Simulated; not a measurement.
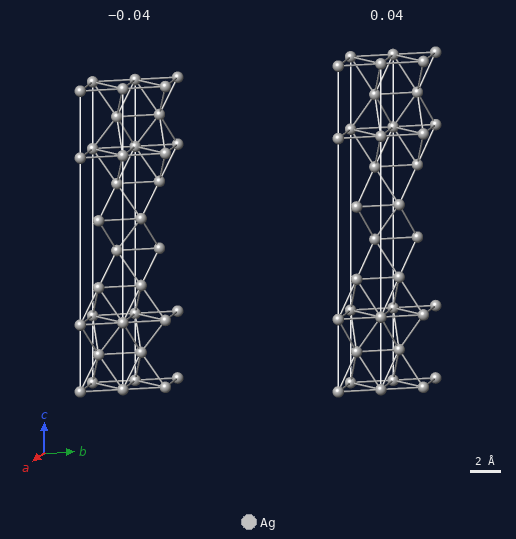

Crystalline Ag (set up in R-3m), held at several strains, with the atoms relaxed (per unit of the tabulated number the cell is strained by 1.0 along c). The picture shows the first and the last member. The picture is a ball-and-stick view of the conventional cell (3 times the calculation's cell), repeated 1 × 2 × 1 with one cell outlined, seen slightly off an axis. Lengths and directions refer to the drawn axes.

Computed with an electronic-structure code: PBEsol, built-in PAW. Set-up: plane-wave cutoff 420 eV; k-point mesh 9 × 9 × 9; occupations fermi-dirac; smearing width 0.05 eV; no spin polarisation; atoms relaxed in a fixed cell; force threshold 0.01 eV/Å.

```csv
strain,energy (meV/atom)
−0.04,−15.47
−0.02,?
−0.01,−6.57
0,0.00
0.01,8.11
0.02,17.62
0.04,40.28
```

> Fill in the missing row.

A parabola through three neighbouring rows (−0.04, −0.01, 0) gives, with Lagrange weights, (0.1667)(−15.47) + (1.3333)(−6.57) + (−0.5000)(0.00) = −11.34 meV/atom. The calculation gives −11.44 meV/atom. The estimate is 0.10 meV/atom too high. The lowest tabulated energy lies at −0.04, so the unstrained cell isn't a minimum along this strain at this level. From the first member to the last: Ag–Ag 2.863 → 3.021 Å.

The whole series:

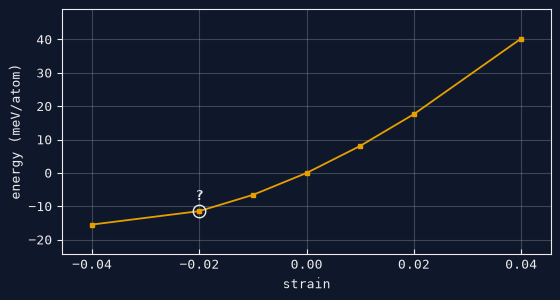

Whether another phase lies lower wasn't checked.

Time and hardware: 7 timed runs behind this (PBEsol relaxation; inputs of 3 atoms) took 2.9 to 3.5 s of wall time each (median 3 s), on 2 threads of Intel Xeon 6975P-C (Granite Rapids). Launch command: `dft run input.yaml --threads 2 --pin off --max-ram 5632MiB --backend cpu --events-out ev --progress --plain --runs-dir out`. The hosts were shared with other jobs. The program was a development build.
